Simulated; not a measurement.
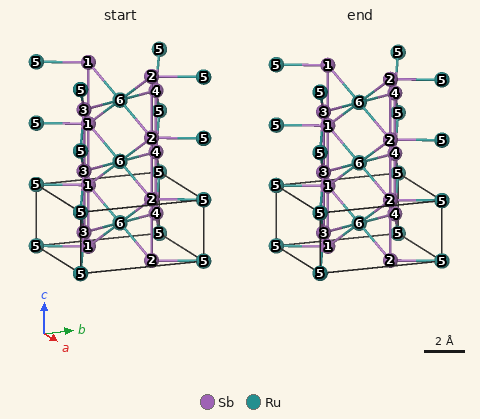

The structure of solid Sb₂Ru (set up in Pnnm) before (left) and after (right) a relaxation, at one scale.

A ball-and-stick model of the cell of the calculation, repeated 1 × 1 × 3 with one cell outlined, seen slightly off an axis.

Case: relaxed again under DFT PBE+D3(BJ), scalar-relativistic, plane waves, PAW.

These are results of DFT PBE+D3(BJ), scalar-relativistic, plane waves, PAW, not measurements. Settings: plane-wave cutoff 420 eV; k-point mesh 6 × 6 × 12; occupations gaussian; smearing width 0.1 eV; no spin polarisation; cell and atoms relaxed; force threshold 0.005 eV/Å; at most 50 steps.

Q: Summarise the run.

A: The largest moves relative to the cell, 0.008 Å, are those of Sb1, Sb2, Sb3 and Sb4. Sb2 goes along +a. Ru stays in place. The drawn cell changes as follows: a 6.023 → 5.968 Å (−0.9 %), b 6.749 → 6.679 Å (−1.0 %), c 3.226 → 3.176 Å (−1.6 %); the volume changes by −3.5 %. Among the contacts that change: Sb1–Sb1 3.226 → 3.176 Å, Sb1–Sb2 2.918 → 2.879 Å, Sb1–Ru5 2.652 → 2.621 Å, Sb1–Ru6 2.681 → 2.655 Å. The space group stays Pnnm (No. 58). The energy falls by 60.7 meV per cell of the calculation in 4 accepted moves (6 points after the start). Largest force component: 0.0096 eV/Å at the start, 0.0021 eV/Å at the end. Pressure: −4.12 GPa at the start and 0.01 GPa at the end. The line search rejected the trial step at point 1 of the run, counted from 0. The SCF was repeated once at an unchanged geometry on a basis and grid sized afresh for the cell, which shifted the energy by 1.8 meV per cell of the calculation at most.

Cost: the PBE+D3(BJ) cell relaxation behind this (6 atoms in its input) took 3.2 min of wall time on 2 threads of Arm Neoverse V1, with a peak memory of 0.84 GiB. The command was `dft run input.yaml --threads 2 --pin off --max-ram 5120MiB --backend cpu --events-out ev --progress --plain --runs-dir out`. The host was shared, so the time is rough. The program was a development build.
